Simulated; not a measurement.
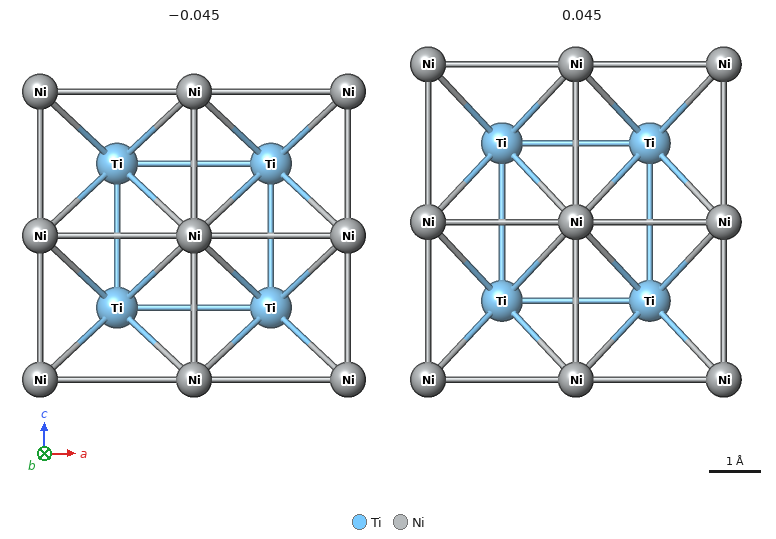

A crystal of TiNi (set up in Pm-3m), under uniaxial strain along c (a, b relaxed, atoms fixed by symmetry), with energies (extrapolated to zero smearing) counted from the relaxed crystal, which is the row at zero. The picture shows the first and the last member. Style: ball-and-stick. Shown: the cell of the calculation, repeated 2 × 1 × 2 with one cell outlined, along the b axis.

Computed with an electronic-structure code: DFT r2SCAN, scalar-relativistic, plane waves, PAW. Set-up: plane-wave cutoff 500 eV; k-point mesh 18 × 18 × 18; occupations gaussian; smearing width 0.1 eV; no spin polarisation; force threshold 0.008 eV/Å.

```tsv
strain	energy (meV/atom)	a (Å)	c (Å)
−0.045	5.53	3.050	2.854
−0.03	2.76	3.028	2.899
−0.015	?	?	?
0.0	0.00	2.989	2.989
0.015	0.11	2.967	3.034
0.03	1.03	2.948	3.078
0.045	3.71	2.929	3.123
```

> One row is withheld. What does the calculation give there?

A parabola through three neighbouring rows (−0.045, −0.03, 0.0) gives, with Lagrange weights, (−0.3333)(5.53) + (1.0000)(2.76) + (0.3333)(0.00) = 0.92 meV/atom. The calculation gives 0.50 meV/atom (a = 3.007 Å, c = 2.944 Å). The estimate is 0.42 meV/atom too high. The miss is large: three rows don't fix the curve here, or the series isn't smooth. From the first member to the last: Ti–Ti 2.854 → 3.123 Å, Ni–Ni 2.854 → 3.123 Å, Ti–Ti 3.050 → 2.929 Å.

The whole series:

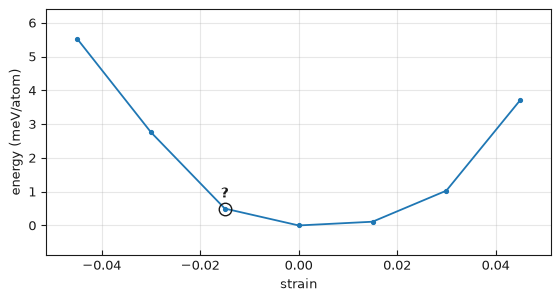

Whether another phase lies lower wasn't checked.

Limits of the set-up: an element that often carries a moment was run without spin polarisation.

Wall time of the runs with 2 atoms in the input, where recorded: r2SCAN single point, 14 s; r2SCAN cell relaxation (6 runs), 2.1 to 3.3 min each. They ran on one thread of Arm Neoverse V2. Launch command: `dft run input.yaml --threads 1 --pin off --max-ram 2560MiB --backend cpu --events-out ev --progress --plain --runs-dir out`. This isn't a like-for-like benchmark. The hosts were shared, and the program was a development build.
